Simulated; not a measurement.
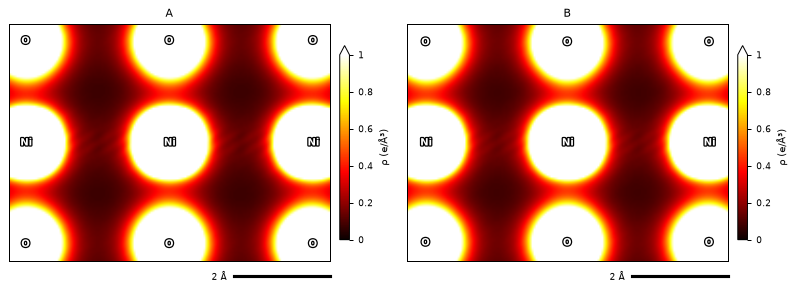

NiO. The valence pseudo-density of two cells that differ in size, on the (011̄) plane of each (indices in the axes of the calculation cell), at one length scale and on one colour scale; one has 9.1 and the other 9.4 Å³ an atom.

Space group Fm-3m; spin-polarised.

Computed with Kohn-Sham DFT of a periodic cell, PBE, built-in PAW.

The density is the valence pseudo-density of a PAW calculation; it isn't the true density close to the nuclei.

The larger cell:

```yaml
crystal:
  lattice:
    - [0.00000, 2.11335, 2.11335]
    - [2.11335, 0.00000, 2.11335]
    - [2.11335, 2.11335, 0.00000]
  atoms:
    - { symbol: Ni, position: [0.00000, 0.00000, 0.00000] }
    - { symbol: O, position: [0.50000, 0.50000, 0.50000] }
```

The smaller cell: a = 2.950 Å, b = 2.950 Å, c = 2.950 Å, α = 60.00°, β = 60.00°, γ = 60.00°.

Question: Which is the denser cell? Describe the effect of the change.

Answer: Panel B is the smaller cell, by 4 % in volume. From the larger cell to the smaller, the shortest Ni–O contact goes from 2.11 to 2.09 Å, and the density at its midpoint from 0.42 to 0.45 e/Å³; the pressure goes from −1.2 to 6 GPa.

Wall times with 2 atoms in the input: PBE single point, 3.2 s; PBE band structure, 4.7 s. They ran on 2 threads of Arm Neoverse V1. Launch command: `dft run input.yaml --threads 2 --pin off --max-ram 5632MiB --backend cpu --events-out ev --progress --plain --runs-dir out`. This isn't a like-for-like benchmark. The hosts were shared, so the times are rough. The program was a development build.
